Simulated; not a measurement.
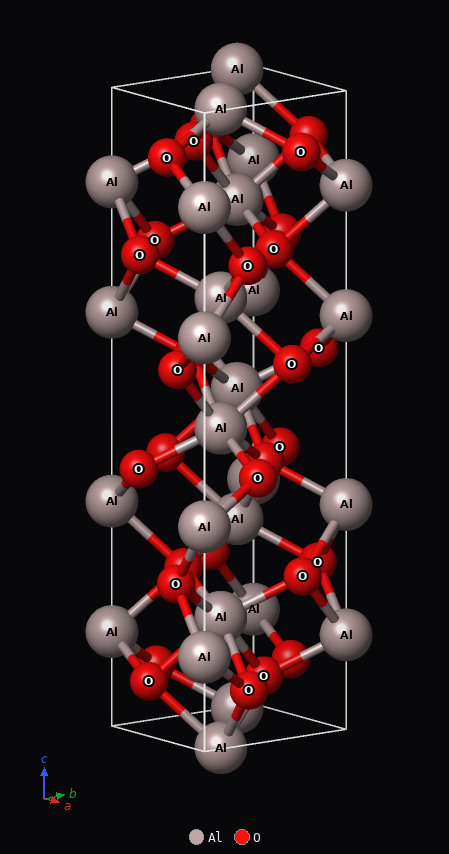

This ball-and-stick model is shown slightly off an axis. The conventional unit cell is drawn as a box.

Cell constants: a = 4.77 Å, b = 4.77 Å, c = 13.01 Å, α = 90.00°, β = 90.00°, γ = 120.00°.

The composition is Al$_{2}$O$_{3}$.

To which lattice type does it belong?

Rhombohedral (trigonal R) lattice; the crystal system is trigonal.

Give the space group.

R-3c (No. 167), with Al on 12c and O on 18e.

Identify the structure type.

Corundum.

Describe the environment of the O atoms.

Each O has four Al at about 1.9 to 2.0 Å.

What does the coordination shell of Al look like?

Six O in a distorted octahedral arrangement at about 1.9 to 2.0 Å. Some metal-metal contacts may not be counted.

Describe the connectivity.

The bonds build a three-dimensional framework.

The cell started as a structure listed in the Materials Project. Earlier steps of the study, as a rule a relaxation of our own, may have changed the cell and positions, so they can lie some per cent off the listed ones. An electronic-structure calculation with the program was run on it.

Time and hardware: the PBEsol single point behind this (40 atoms in its input) took 4 s of wall time on 8 threads of Intel Xeon at 2.5 GHz (Skylake/Cascade Lake), with a peak memory of 0.81 GiB. The host was shared, and the program was a development build.
